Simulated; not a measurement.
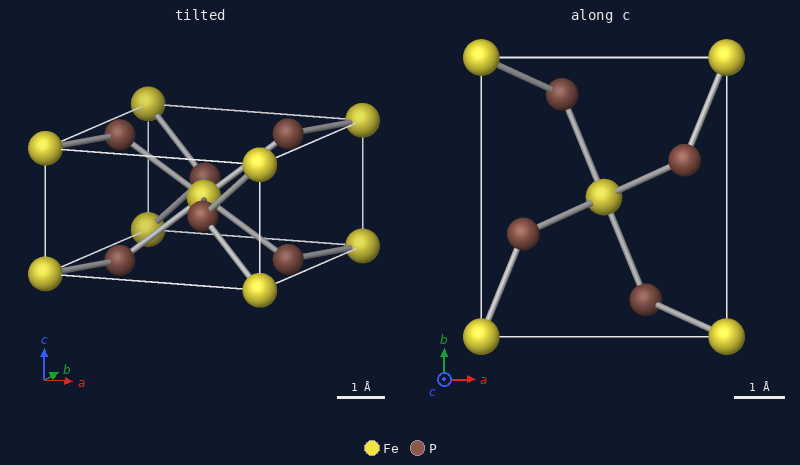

The image is a ball-and-stick drawing of a crystal, viewed slightly off an axis and along the c axis. The wireframe shows the conventional unit cell. Cell: a = 4.96 Å, b = 5.64 Å, c = 2.72 Å, α = 90.00°, β = 90.00°, γ = 90.00°.

Origin of the cell: a structure listed in the Materials Project. Earlier steps of the study may have refined or changed the cell and positions. It went into a calculation with the program.

Question: Notes on the structure:

Answer: The stoichiometry is FeP₂. Space group Pnnm (No. 58), lattice primitive orthorhombic. Counting shared atoms by their share gives 2 Fe, 4 P, or 6 atoms. About every Fe there are six P in a distorted octahedral arrangement at about 2.2 Å. P bonds to three Fe and one P (about 2.2 Å to Fe, 2.3 Å to P). Some metal-metal contacts may not be counted. The bonds build a three-dimensional framework.

Run with DFT PBEsol, scalar-relativistic, plane waves, PAW and these settings: plane-wave cutoff 420 eV, k-grid 8×6×14, Gaussian smearing of 0.02 eV, no spin polarisation (a spin-restricted run, not always the ground state).

Question: Predict the gap.

Answer: A semiconductor at this level, with a gap of 0.38 eV, indirect.

Question: Predict the Bader charges.

Answer: Fe +0.25 e; P -0.13 e.

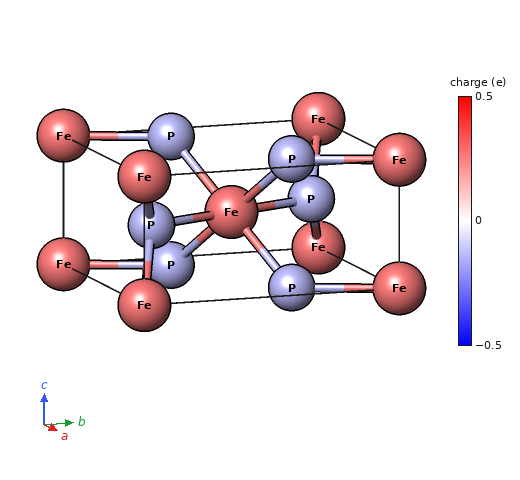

The atoms coloured by those charges. The run's cell of 6 atoms is drawn.

Question: Do the forces and the stress vanish for this geometry?

Answer: No. The largest force is 0.13 eV/Å, on P. The pressure is -6.2 GPa, so the cell would contract.

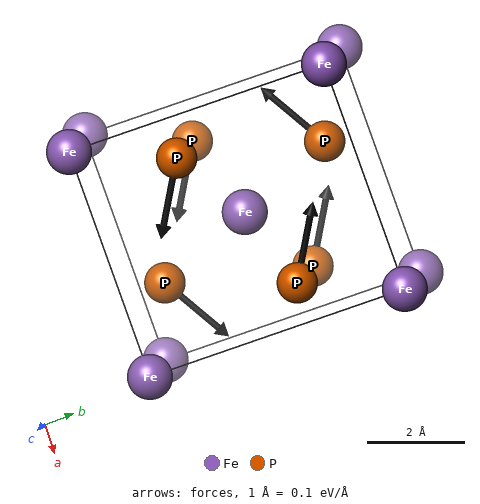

The forces as arrows. The run's cell of 6 atoms is drawn.

Time and hardware: the PBEsol single point behind this (6 atoms in its input) took 88 s (wall time) on one thread of Intel Xeon 6975P-C (Granite Rapids). The command was `dft run input.yaml --threads 1 --pin off --max-ram 2560MiB --backend cpu --events-out ev --progress --plain --runs-dir out`. The host was shared with other jobs. The program was a development build.
